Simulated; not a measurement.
Structure data:

```cif
data_structure
_symmetry_space_group_name_H-M 'P 1'
_symmetry_Int_Tables_number 1
_cell_length_a 2.6511
_cell_length_b 2.6511
_cell_length_c 4.5417
_cell_angle_alpha 90.000
_cell_angle_beta 90.000
_cell_angle_gamma 120.000
_cell_volume 27.64
loop_
_atom_site_label
_atom_site_type_symbol
_atom_site_fract_x
_atom_site_fract_y
_atom_site_fract_z
_atom_site_occupancy
Si1 Si 0.33333 0.66667 0.75000 1
Si2 Si 0.66667 0.33333 0.25000 1
```

Say what kind of structure these coordinates give.

Answer. The element is silicon. It belongs to space group P6_3/mmc (No. 194) and has a primitive hexagonal lattice. Its structure type: hexagonal close-packed (Mg type). The cell holds two atoms. The neighbours of Si are twelve Si in an anticuboctahedral arrangement at 2.65 to 2.74 Å. The bonds build a three-dimensional framework.

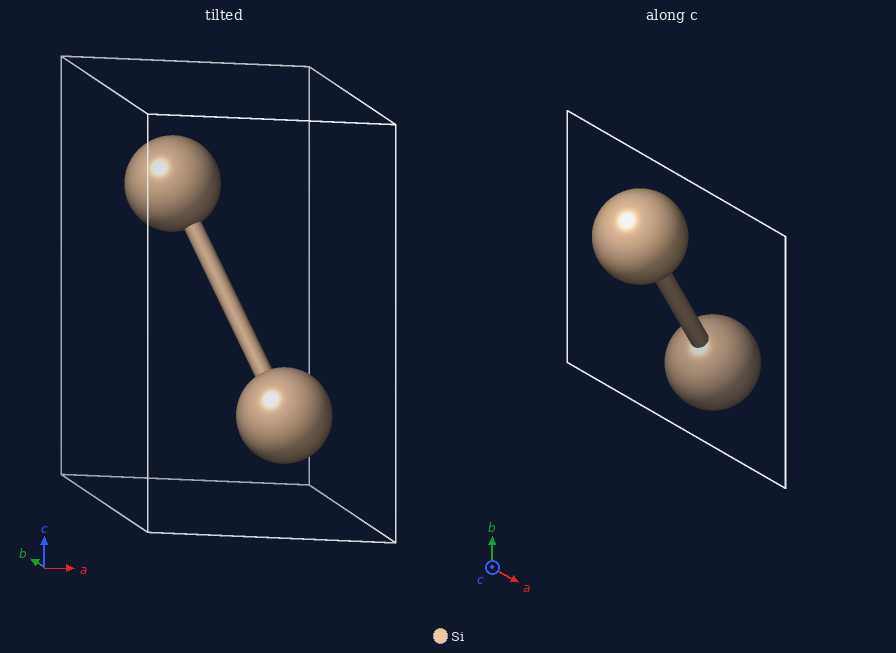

Structure drawing (ball-and-stick), viewed slightly off an axis and along the c axis. The edges of the conventional unit cell are marked.

Its origin is a structure listed in the Materials Project. Earlier steps of the study, as a rule a relaxation of our own, may have changed the cell and positions, so they can lie some per cent off the listed ones. It went into a calculation with the program.

The LDA single point behind this (6 atoms in its input) took 25 s on 2 threads of Intel Xeon at 2.5 GHz (Skylake/Cascade Lake), with a peak memory of 0.58 GiB. Command: `dft run input.yaml --threads 2 --pin off --max-ram 5120MiB --backend cpu --events-out ev --progress --plain --runs-dir out`. The host was shared with other jobs. The program was a development build.
